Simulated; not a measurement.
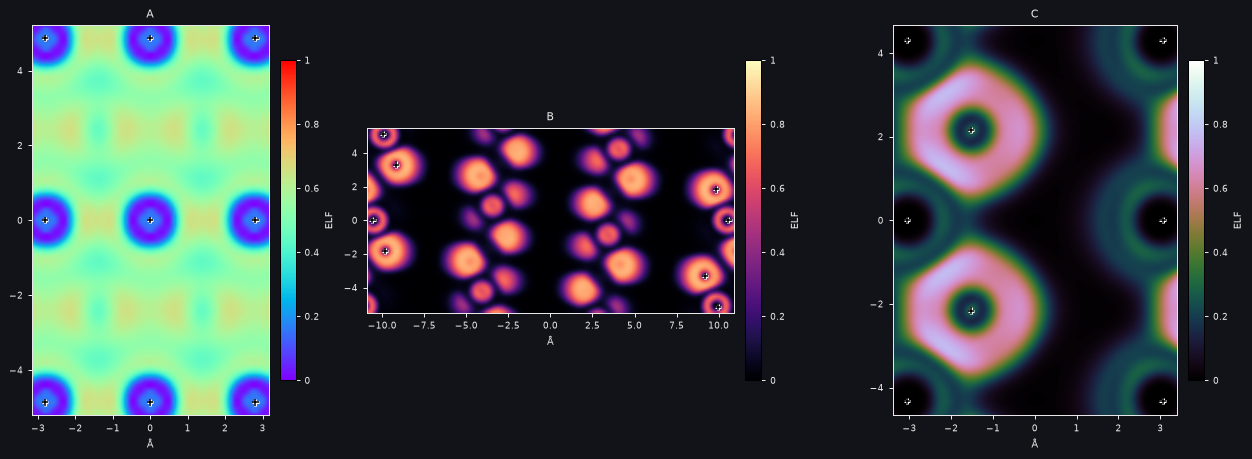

The electron localisation function of 3 systems, each on a plane through atoms (crosses mark nuclei in the plane).

Method: DFT r2SCAN, plane waves, PAW.

System 1: InAs, the (110) plane of the conventional cell. Space group F-43m.

```
In As
1.0
     6.10812    0.00000    0.00000
     0.00000    0.00000   -6.10812
     0.00000    6.10812    0.00000
In As
4 4
Direct
  0.50000 0.50000 0.00000
  0.00000 0.50000 0.50000
  0.00000 0.00000 0.00000
  0.50000 0.00000 0.50000
  0.25000 0.75000 0.25000
  0.75000 0.75000 0.75000
  0.75000 0.25000 0.25000
  0.25000 0.25000 0.75000
```

System 2: TiO$_{2}$, the (111) plane of the conventional cell. Space group R-3m; a cell that goes back to a database of computed crystals (as listed there, or changed since), not necessarily the ambient phase; computed without spin polarisation.

```yaml
crystal:
  lattice:
    - [2.99466, 0.00000, 0.00000]
    - [-1.49733, 2.59345, 0.00000]
    - [0.00000, 0.00000, 20.94463]
  atoms:
    - { symbol: Ti, position: [0.00000, 0.00000, 0.00000] }
    - { symbol: Ti, position: [0.66667, 0.33333, 0.33333] }
    - { symbol: Ti, position: [0.33333, 0.66667, 0.66667] }
    - { symbol: O, position: [0.33333, 0.66667, 0.28713] }
    - { symbol: O, position: [0.00000, 0.00000, 0.62047] }
    - { symbol: O, position: [0.66667, 0.33333, 0.95380] }
    - { symbol: O, position: [0.33333, 0.66667, 0.04620] }
    - { symbol: O, position: [0.00000, 0.00000, 0.37953] }
    - { symbol: O, position: [0.66667, 0.33333, 0.71287] }
```

System 3: Al, the (100) plane of the conventional cell. Space group P6₃/mmc; a cell that goes back to a database of computed crystals (as listed there, or changed since), not necessarily the ambient phase.

Q: Which map belongs to which system?

A: Panel A is system 3, Al: the plane holds Al. Al–Al (2.81 Å): the ELF peaks at about 0.65 between the atoms. Panel B is system 2, TiO$_{2}$: the plane holds Ti and O. Ti–O (1.98 Å): the ELF peaks at about 0.80 in the valence shell of O, 0.6 Å from its nucleus, and is about 0.20 at the midpoint: no localised pair shows between them. Panel C is system 1, InAs: the plane holds In and As. In–As (2.64 Å): the ELF peaks at about 0.75 between the atoms: a covalent bond.

Timing: 3 timed runs behind this (inputs of 2 to 3 atoms) took 1.8 to 38 s of wall time each, on one thread of Arm Neoverse N1 or Arm Neoverse V2. The hosts were shared, and the program was a development build.
